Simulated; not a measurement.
## Geometry relaxation, with input and output: WO$_{3}$

System: WO$_{3}$ (Pm-3m, 4 atoms in the cell).
Method: DFT PBEsol, scalar-relativistic, plane waves, PAW, no spin polarisation.

The structure derives from a Materials Project entry. Figures and captions count atoms from 1; the log counts them from 0 in places.

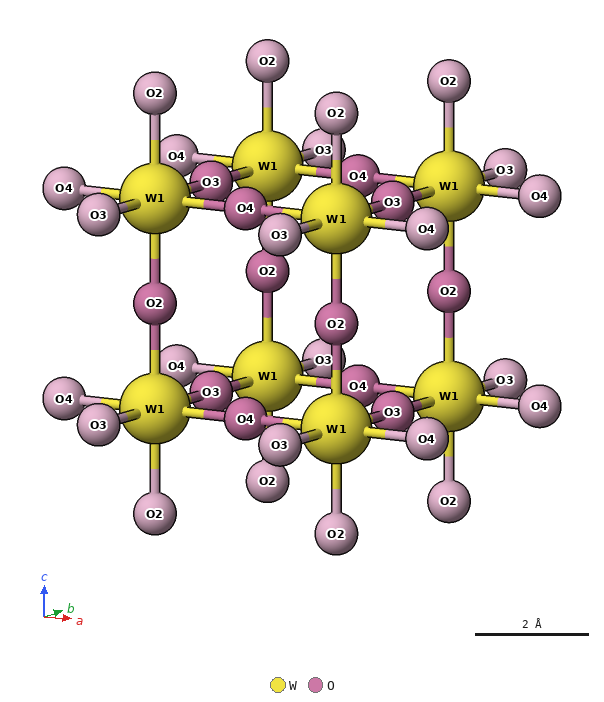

Fig. 1: The input geometry (ball-and-stick view of the cell of the calculation, seen at an oblique angle; neighbours outside the cell are drawn fainter; atoms are numbered from 1 in the order of the input). Near neighbours in the crystal (not all of them lie inside the picture): W has 6 O at 1.90 Å; O has 2 W at 1.90 Å.

## Input
```yaml
crystal:
  lattice:
    - [3.80620475, 0.0, 0.0]
    - [0.0, 3.80620475, 0.0]
    - [0.0, 0.0, 3.80620475]
  atoms:
    - { symbol: W, position: [0.0, 0.0, 0.0] }
    - { symbol: O, position: [0.0, 0.0, 0.5] }
    - { symbol: O, position: [0.0, 0.5, 0.0] }
    - { symbol: O, position: [0.5, 0.0, 0.0] }
basis:
  ecutwfc: 420
kpoints:
  mp_grid: { grid: [10, 10, 10] }
hamiltonian:
  xc: pbesol
  pseudopotentials: { kind: paw }
scf:
  occupations: { method: gaussian, width: 0.02 }
output:
  forces: true
  stress: true
  eigenvalues: true
relax:
  adjacent_minimum: "off"
  f_tol: 0.005
  max_steps: 80
  cell: { stress_tol: 0.05 }
```

Machine: 4 threads of Arm Neoverse N1, 98 GiB of memory available, shared host.

Launch command:
```bash
dft run input.yaml --threads 4 --pin off --max-ram 8192MiB --backend cpu --events-out ev --progress --plain --runs-dir out
```

## Log
```
Engine: dft, aarch64-unknown-linux-gnu
Pseudopotentials: kind: paw
Pseudopotential: W, paw, valence charge 14, recommended cutoff 420 eV (normal), W.paw
Pseudopotential: O, paw, valence charge 6, recommended cutoff 420 eV (normal), O.paw
Functional definition: PBEsol
  exchange = pbesol_x
  correlation = pbesol_c
Crystal: 4 atoms, lattice volume = 55.141 Å³
Basis set: ecut = 420 eV, 1045 PW (Γ), exchange–correlation on 54×54×54 points (8 copies of the dense FFT grid, shifted against one another)
Bands: 20, of which v1, the nominal top of the filled ones, is band 16 counted from 1 (15 counted from 0)
Symmetry: 48 space group operations
Space group: Pm-3m (ITA 221), of the structure as read, at distance tolerance 3.8e-5 Å
k-points: 56 of 1000
Non-local potential: W, projectors of the file, l = 0: 3, l = 1: 2, l = 2: 2, l = 3: 1
Non-local potential: O, projectors of the file, l = 0: 2, l = 1: 2, l = 2: 1
PAW form: soft (Blöchl's): semilocal exchange-correlation on the pseudo side does not see the compensation charge
PAW frozen core: W, regenerated for the run's functional, and the local potential with it (the file was generated under x = pbe(κ = 0.804, μ = 0.2195149727645171), c = pbe(β = 0.06672455060314922))
PAW frozen core: O, regenerated for the run's functional, and the local potential with it (the file was generated under x = pbe(κ = 0.804, μ = 0.2195149727645171), c = pbe(β = 0.06672455060314922))
PAW one-centre angular grid: W, 590 points (default); XC on 64 Gauss nodes
PAW one-centre angular grid: O, 110 points (default); XC on 64 Gauss nodes
Initial density: superposition of atomic densities (neutral atoms: chi_scale 0, normalization atom), corrected by the library's trained network
Initial wavefunctions: pseudopotential atomic-orbital guess
Functional: x = pbesol(κ = 0.804, μ = 0.12345679012345678), c = pbesol(β = 0.046)
SCF iter   1: F=—  HF=-11940.153224 eV  |F-HF|=—  |Δ(HF+E_count)|=         —  Δρ=1.75e-2  dr2=1.47e-1  ethr=1.77e-3  ⟨swp⟩=6.2  Hψ=5667  notcnv=0
preconditioner: auto → Resta (q_TF=auto, 2.492 Å⁻¹)  ε∞=5.8  [insulator: Δε(μ)=0.326 eV  Ē_g=11.161 eV  σ=0.020 eV  W_gap=1.00  n_scr=18 (ndim 8)  ℏωp=24.5 eV  f_vac=0.201  D(μ)=0.00/eV (n_scr^D=0)  ε∞_Penn≈5.8]
SCF iter   2: F=—  HF=-11940.126074 eV  |F-HF|=—  |Δ(HF+E_count)|=   2.72e-2  Δρ=6.36e-3  dr2=2.05e-2  ethr=4.58e-4  ⟨swp⟩=2.3  Hψ=2251  notcnv=0
SCF iter   3: F=—  HF=-11940.122028 eV  |F-HF|=—  |Δ(HF+E_count)|=   4.05e-3  Δρ=1.64e-3  dr2=7.21e-4  ethr=6.41e-5  ⟨swp⟩=2.0  Hψ=1848  notcnv=0
SCF iter   4: F=—  HF=-11940.121978 eV  |F-HF|=—  |Δ(HF+E_count)|=   4.97e-5  Δρ=1.98e-4  dr2=2.28e-5  ethr=2.25e-6  ⟨swp⟩=2.0  Hψ=2191  notcnv=0
SCF iter   5: F=—  HF=-11940.121512 eV  |F-HF|=—  |Δ(HF+E_count)|=   4.67e-4  Δρ=6.64e-5  dr2=4.64e-6  ethr=7.13e-8  ⟨swp⟩=2.9  Hψ=2182  notcnv=0
SCF iter   6: F=—  HF=-11940.121514 eV  |F-HF|=—  |Δ(HF+E_count)|=   2.28e-6  Δρ=2.51e-5  dr2=7.61e-7  ethr=1.45e-8  ⟨swp⟩=2.8  Hψ=2008  notcnv=0
SCF iter   7: F=-11940.121516 eV  HF=-11940.121516 eV  |F-HF|=4.51e-8  |Δ(HF+E_count)|=   1.58e-6  Δρ=5.00e-6  dr2=1.22e-8  ethr=3.13e-10  ⟨swp⟩=3.8  Hψ=4818  notcnv=0
SCF 1 converged in 7 iterations: F = -11940.121516 eV  dr2 = 1.22e-8
  greatest PAW one-centre occupation: 1.000 electrons in one spin orbital (limit 2), on the W atom at site 0 (counted from 0), in its partial waves of l = 0
relax step   1: F+E_penalty+E_count = -11940.12151585 eV  Δ(F+E_penalty+E_count) = +0.000e0 eV  max|allowed force component| = 3.195e-29 eV/Å  Δτ_max = 0.0000 Å  P = -1.320 GPa  Ω = 55.141 Å³  (7 SCF iters, dr2 threshold 1.00e-7 eV, accepted)
Crystal: 4 atoms, lattice volume = 54.827 Å³
Initial density: handed on by an earlier stage of this run
Initial wavefunctions: those handed on with the density
iter 1 solved again at ethr=2.80e-6 eV; its pass at ethr=3.10e-3 eV (dr2=8.94e-4 eV) is discarded
SCF iter   1: F=—  HF=-11940.124752 eV  |F-HF|=—  |Δ(HF+E_count)|=         —  Δρ=1.29e-3  dr2=7.24e-4  ethr=2.80e-6  ⟨swp⟩=2.5  Hψ=7163  notcnv=0
preconditioner: auto → Resta (q_TF=auto, 2.494 Å⁻¹)  ε∞=5.7  [insulator: Δε(μ)=0.592 eV  Ē_g=11.344 eV  σ=0.020 eV  W_gap=1.00  n_scr=18 (ndim 8)  ℏωp=24.6 eV  f_vac=0.192  D(μ)=0.00/eV (n_scr^D=0)  ε∞_Penn≈5.7]
SCF iter   2: F=—  HF=-11940.124578 eV  |F-HF|=—  |Δ(HF+E_count)|=   1.75e-4  Δρ=4.74e-4  dr2=1.52e-4  ethr=2.26e-6  ⟨swp⟩=2.0  Hψ=1777  notcnv=0
SCF iter   3: F=—  HF=-11940.124066 eV  |F-HF|=—  |Δ(HF+E_count)|=   5.11e-4  Δρ=2.28e-4  dr2=3.73e-5  ethr=4.74e-7  ⟨swp⟩=2.0  Hψ=1202  notcnv=0
SCF iter   4: F=—  HF=-11940.124061 eV  |F-HF|=—  |Δ(HF+E_count)|=   5.19e-6  Δρ=8.35e-5  dr2=7.22e-6  ethr=1.17e-7  ⟨swp⟩=2.1  Hψ=1796  notcnv=0
SCF iter   5: F=—  HF=-11940.124063 eV  |F-HF|=—  |Δ(HF+E_count)|=   1.89e-6  Δρ=1.76e-5  dr2=4.54e-7  ethr=2.26e-8  ⟨swp⟩=2.3  Hψ=1728  notcnv=0
SCF iter   6: F=-11940.124064 eV  HF=-11940.124064 eV  |F-HF|=6.20e-8  |Δ(HF+E_count)|=   8.18e-7  Δρ=3.11e-6  dr2=9.02e-9  ethr=1.25e-9  ⟨swp⟩=5.9  Hψ=4679  notcnv=0
SCF 2 converged in 6 iterations: F = -11940.124064 eV  dr2 = 9.02e-9
relax step   2: F+E_penalty+E_count = -11940.12406392 eV  Δ(F+E_penalty+E_count) = -2.548e-3 eV  max|allowed force component| = 1.247e-30 eV/Å  Δτ_max = 0.0000 Å  P = +0.120 GPa  Ω = 54.827 Å³  energy of the carried Pulay correction = +1.364e-3 eV  (6 SCF iters, dr2 threshold 4.00e-7 eV, accepted)
Crystal: 4 atoms, lattice volume = 54.853 Å³
iter 1 solved again at ethr=1.76e-8 eV; its pass at ethr=3.10e-3 eV (dr2=5.64e-6 eV) is discarded
SCF iter   1: F=—  HF=-11940.124446 eV  |F-HF|=—  |Δ(HF+E_count)|=         —  Δρ=1.03e-4  dr2=4.56e-6  ethr=1.76e-8  ⟨swp⟩=3.0  Hψ=6896  notcnv=0
preconditioner: auto → Resta (q_TF=auto, 2.494 Å⁻¹)  ε∞=5.7  [insulator: Δε(μ)=0.581 eV  Ē_g=11.335 eV  σ=0.020 eV  W_gap=1.00  n_scr=18 (ndim 8)  ℏωp=24.6 eV  f_vac=0.200  D(μ)=0.00/eV (n_scr^D=0)  ε∞_Penn≈5.7]
SCF iter   2: F=—  HF=-11940.123961 eV  |F-HF|=—  |Δ(HF+E_count)|=   4.85e-4  Δρ=3.66e-5  dr2=8.36e-7  ethr=1.43e-8  ⟨swp⟩=2.0  Hψ=1819  notcnv=0
SCF iter   3: F=—  HF=-11940.123961 eV  |F-HF|=—  |Δ(HF+E_count)|=   1.57e-7  Δρ=1.89e-5  dr2=2.19e-7  ethr=2.61e-9  ⟨swp⟩=2.0  Hψ=1200  notcnv=0
SCF iter   4: F=—  HF=-11940.123961 eV  |F-HF|=—  |Δ(HF+E_count)|=   4.01e-8  Δρ=6.15e-6  dr2=3.74e-8  ethr=6.84e-10  ⟨swp⟩=2.3  Hψ=1811  notcnv=0
SCF iter   5: F=-11940.123961 eV  HF=-11940.123961 eV  |F-HF|=2.90e-9  |Δ(HF+E_count)|=   2.63e-9  Δρ=1.41e-6  dr2=2.75e-9  ethr=1.12e-10  ⟨swp⟩=4.2  Hψ=3666  notcnv=0
SCF 3 converged in 5 iterations: F = -11940.123961 eV  dr2 = 2.75e-9
relax step   3: F+E_penalty+E_count = -11940.12396054 eV  Δ(F+E_penalty+E_count) = +1.034e-4 eV  max|allowed force component| = 1.446e-30 eV/Å  Δτ_max = 0.0000 Å  P = -0.001 GPa  Ω = 54.853 Å³  energy of the carried Pulay correction = +1.251e-3 eV  (5 SCF iters, dr2 threshold 3.57e-8 eV, accepted)
Initial wavefunctions: pseudopotential atomic-orbital guess (no wavefunctions were taken with the density)
iter 1 solved again at ethr=1.08e-8 eV; its pass at ethr=3.10e-3 eV (dr2=3.46e-6 eV) is discarded
SCF iter   1: F=—  HF=-11940.123263 eV  |F-HF|=—  |Δ(HF+E_count)|=         —  Δρ=4.56e-5  dr2=1.54e-7  ethr=1.08e-8  ⟨swp⟩=4.0  Hψ=9582  notcnv=0
preconditioner: auto → Resta (q_TF=auto, 2.494 Å⁻¹)  ε∞=5.7  [insulator: Δε(μ)=0.581 eV  Ē_g=11.335 eV  σ=0.020 eV  W_gap=1.00  n_scr=18 (ndim 8)  ℏωp=24.6 eV  f_vac=0.197  D(μ)=0.00/eV (n_scr^D=0)  ε∞_Penn≈5.7]
SCF iter   2: F=—  HF=-11940.122780 eV  |F-HF|=—  |Δ(HF+E_count)|=   4.84e-4  Δρ=2.15e-5  dr2=3.34e-8  ethr=4.82e-10  ⟨swp⟩=2.9  Hψ=2093  notcnv=0
SCF iter   3: F=—  HF=-11940.122780 eV  |F-HF|=—  |Δ(HF+E_count)|=   5.63e-8  Δρ=4.07e-6  dr2=1.61e-9  ethr=1.04e-10  ⟨swp⟩=2.1  Hψ=1782  notcnv=0
SCF iter   4: F=—  HF=-11940.122780 eV  |F-HF|=—  |Δ(HF+E_count)|=   3.11e-9  Δρ=9.87e-7  dr2=2.61e-10  ethr=5.03e-12  ⟨swp⟩=2.4  Hψ=1664  notcnv=0
SCF iter   5: F=—  HF=-11940.122780 eV  |F-HF|=—  |Δ(HF+E_count)|=  3.20e-10  Δρ=6.70e-7  dr2=1.87e-10  ethr=1.00e-12  ⟨swp⟩=2.2  Hψ=1815  notcnv=0
SCF iter   6: F=-11940.122780 eV  HF=-11940.122780 eV  |F-HF|=5.64e-11  |Δ(HF+E_count)|=  4.91e-11  Δρ=1.52e-7  dr2=1.71e-11  ethr=1.00e-12  ⟨swp⟩=3.9  Hψ=4610  notcnv=0
SCF 4 converged in 6 iterations: F = -11940.122780 eV  dr2 = 1.71e-11
relax step   4: F+E_penalty+E_count = -11940.12277973 eV  Δ(F+E_penalty+E_count) = +1.181e-3 eV  max|allowed force component| = 4.010e-30 eV/Å  Δτ_max = 0.0000 Å  P = -0.041 GPa  Ω = 54.853 Å³  stress off target by 4.11e-2 GPa  SCF on the basis re-selected at this cell (its energy is not comparable with the rows above)  (6 SCF iters)
```

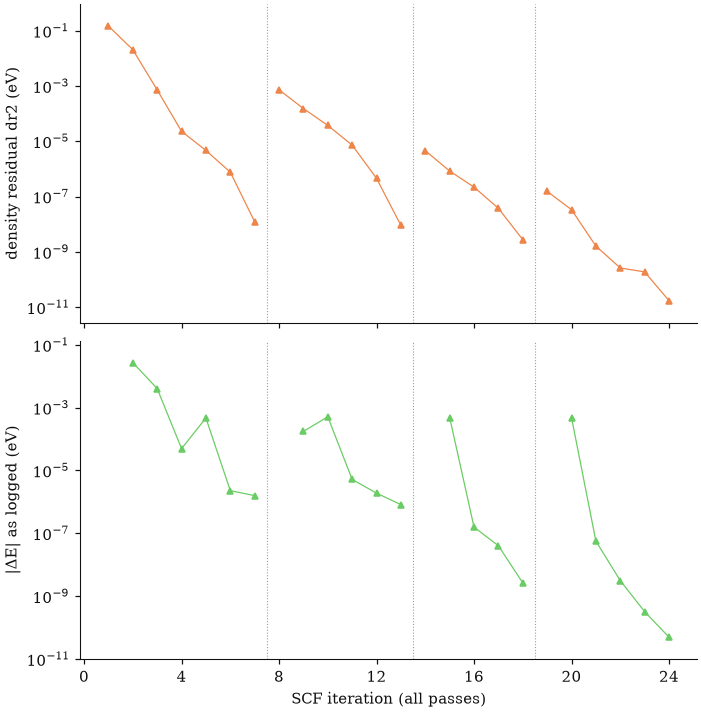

Fig. 2: Convergence of the self-consistent field: density residual dr2 and size of the energy change against the SCF iteration. The dotted lines part the SCF passes of the relaxation: geometry steps, rejected trials and re-solves on a re-selected basis. The passes take 7, 6, 5 and 6 iterations.

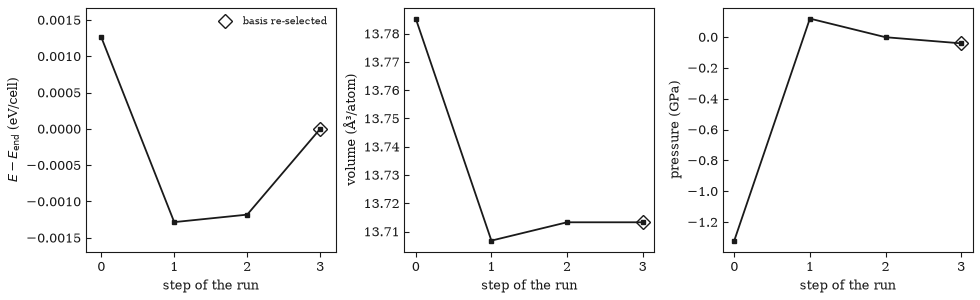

Fig. 3: Progress of the relaxation, step by step (the first geometry is step 0 here and step 1 in the log). No atom moves by more than 0.005 Å relative to the cell. Cell: a = b = c 3.806 → 3.800 Å (−0.2 %). Volume −0.5 %. The space group stays Pm-3m (No. 221). After 2 geometry steps the energy has fallen by 2.4 meV per cell of the calculation. All forces vanish by symmetry, so only the cell relaxes. Pressure: −1.32 GPa at the start and −0.04 GPa at the end. A last SCF at the same geometry on a re-selected plane-wave basis shifts the energy by +1.2 meV per cell of the calculation.

```
basis re-selected at this cell: Δ(F+E_penalty+E_count) = +1.181e-3 eV, ΔP = -0.040 GPa vs the last step (what re-selecting the basis moved, of the pressure what is left beyond the Pulay correction that the steps carried, after the strain that the cell walked since its last selection, with what the two solves' SCF thresholds leave and, on support functions, any second-order correction that the steps lacked; it is no measure of the basis error at this ecutwfc). This SCF's stress stands 4.11e-2 GPa from its target on what of the cell is left free (relax.cell.stress_tol is 5.00e-2 GPa) and its largest allowed force component is 4.01e-30 eV/Å (relax.f_tol is 5.00e-3 eV/Å): within both
SCF converged after 6 iterations
Free energy (F): -11940.122780 eV
Harris-Foulkes:  -11940.122780 eV  (|F-HF|=5.64e-11)
Internal energy: -11940.122780 eV  (E = F + TS)
E sigma→0 (E₀):  -11940.122780 eV
Fermi energy:    6.326303 eV
--- Per-component energies (eV) ---
  E_band       = -351.187227
  E_kinetic    = 968.837026
  E_local      = -2716.592997  (includes V_loc(G=0)·N_el)
  E_nonlocal   = 144.472772
  E_hartree    = 999.377629
  E_xc         = -480.183148
  E_vxc        = -514.140830  (∫ρ·V_xc dr)
  E_paw        = -8891.893311  (= ΣΔE_a)
  E_vpaw       = -232.526013  (= ΣTr[D̂ρ^β])
  E_aug_tail   = 0.007406  (compensation charges beyond the density's cutoff)
  E_ewald      = -1964.475813
  E_core_change = 0.327656  (= ΣΔE_core)
  E_smearing   = -0.000000  (= −TS)
  E_closure    = 0.000000  (closes the sum)
  Σ components = -11940.122780   (vs F -11940.122780, Δ=0.00e0)
--- Forces (eV/Å), atoms counted from 1 ---
  atom   1  W      0.00000000     0.00000000    -0.00000000
  atom   2  O     -0.00000000     0.00000000    -0.00000000
  atom   3  O      0.00000000     0.00000000     0.00000000
  atom   4  O     -0.00000000    -0.00000000     0.00000000
  max |Σ_I F_I| component: 5.59e-30 eV/Å
--- Stress (GPa, compression-positive) ---
       -0.041078      -0.000000       0.000000
       -0.000000      -0.041078      -0.000000
        0.000000      -0.000000      -0.041078
  P = ⅓ Tr σ = -0.0411 GPa (-0.411 kbar)
--- Band table (eV; the first three rows and the last of 56) ---
  k-point 0: bands = ["-68.6533", "-32.8882", "-32.8882", "-32.8882", "-12.3620", "-11.5493", "-11.5493", "2.9238", "2.9238", "2.9238", "4.8464", "4.8464", "4.8464", "4.9963", "4.9963", "4.9963", "6.6170", "6.6170", "6.6170", "11.7246"]
  k-point 1: bands = ["-68.6533", "-32.8956", "-32.8879", "-32.8879", "-12.3102", "-11.5472", "-11.4770", "2.6021", "2.9054", "2.9054", "4.4986", "4.4986", "4.6436", "4.8154", "4.9540", "4.9540", "6.6223", "7.1510", "7.1510", "11.7259"]
  k-point 2: bands = ["-68.6533", "-32.9146", "-32.8870", "-32.8870", "-12.2050", "-11.5416", "-11.2378", "1.6247", "2.8348", "2.8348", "3.9260", "3.9260", "4.1248", "4.7375", "4.9529", "4.9529", "6.6362", "8.1410", "8.1410", "11.7291"]
  k-point 55: bands = ["-68.6527", "-32.9553", "-32.9553", "-32.9553", "-10.2076", "-10.2076", "-10.2076", "-1.1457", "-1.1457", "-0.5952", "0.5745", "0.5745", "0.5745", "6.0354", "6.0354", "6.0354", "11.5792", "11.5792", "11.5792", "15.1382"]
--- Relaxed structure (3 steps of the walk, 3 accepted, 1 SCFs on fresh bases) ---
  F+E_penalty+E_count = -11940.12277973 eV   max|allowed force component| = 4.010e-30 eV/Å   (the final SCF, on the basis selected at the relaxed cell)
  cell:  # Å, volume = 54.8531 Å³
    - [3.799562986722851, -1.925929944387236e-34, -6.419766481290786e-35]
    - [-1.925929944387236e-34, 3.799562986722851, -1.6049416203226965e-35]
    - [-3.2098832406453932e-34, -1.6049416203226965e-35, 3.799562986722851]
  atoms:
    - { symbol: W, position: [-1.1385206002460798e-48, 9.223912072650687e-37, 4.941381467497786e-37] }
    - { symbol: O, position: [-3.7792893000703646e-48, -1.3177017246529146e-37, 0.5] }
    - { symbol: O, position: [-1.6143498848956862e-48, 0.5, 1.4165293540160155e-36] }
    - { symbol: O, position: [0.5, 3.953105173991074e-37, -1.647127155834207e-37] }
```

## Trajectory as extended XYZ (Å, eV, eV/Å), 4 frames, from step=1 to step=4
```
4
Lattice="3.8062 0.0000 0.0000 0.0000 3.8062 0.0000 0.0000 0.0000 3.8062" Properties=species:S:1:pos:R:3:forces:R:3 step=1 energy=-11940.12152 pressure_GPa=-1.32
W     0.0000    0.0000    0.0000    0.0000   0.0000   0.0000
O     0.0000    0.0000    1.9031    0.0000   0.0000   0.0000
O     0.0000    1.9031    0.0000    0.0000   0.0000   0.0000
O     1.9031    0.0000    0.0000    0.0000   0.0000   0.0000
4
Lattice="3.7990 0.0000 0.0000 0.0000 3.7990 0.0000 0.0000 0.0000 3.7990" Properties=species:S:1:pos:R:3:forces:R:3 step=2 energy=-11940.12406 pressure_GPa=0.12
W     0.0000    0.0000    0.0000    0.0000   0.0000   0.0000
O     0.0000    0.0000    1.8995    0.0000   0.0000   0.0000
O     0.0000    1.8995    0.0000    0.0000   0.0000   0.0000
O     1.8995    0.0000    0.0000    0.0000   0.0000   0.0000
4
Lattice="3.7996 0.0000 0.0000 0.0000 3.7996 0.0000 0.0000 0.0000 3.7996" Properties=species:S:1:pos:R:3:forces:R:3 step=3 energy=-11940.12396 pressure_GPa=-0.00
W     0.0000    0.0000    0.0000    0.0000   0.0000   0.0000
O     0.0000    0.0000    1.8998    0.0000   0.0000   0.0000
O     0.0000    1.8998    0.0000    0.0000   0.0000   0.0000
O     1.8998    0.0000    0.0000    0.0000   0.0000   0.0000
4
Lattice="3.7996 0.0000 0.0000 0.0000 3.7996 0.0000 0.0000 0.0000 3.7996" Properties=species:S:1:pos:R:3:forces:R:3 step=4 energy=-11940.12278 pressure_GPa=-0.04
W     0.0000    0.0000    0.0000    0.0000   0.0000   0.0000
O     0.0000    0.0000    1.8998    0.0000   0.0000   0.0000
O     0.0000    1.8998    0.0000    0.0000   0.0000   0.0000
O     1.8998    0.0000    0.0000    0.0000   0.0000   0.0000
```

## Key numbers

```csv
quantity,value
outcome,converged
space group (tolerance 0.01 Å),Pm-3m (221)
electrons treated,32
free energy,−11940.1228 eV
Fermi energy,6.326 eV
gap on the k-point mesh,0.58 eV
pressure,−0.04 GPa
final volume,54.85 Å³
largest force (length of the vector) at the end,under 0.001 eV/Å
final cell,"a = 3.800 Å, b = 3.800 Å, c = 3.800 Å, α = 90.00°, β = 90.00°, γ = 90.00°"
wall time,8.6 s (CPU time 29 s)
peak memory,0.37 GiB
```

Spin–orbit coupling is left out, which matters for W.
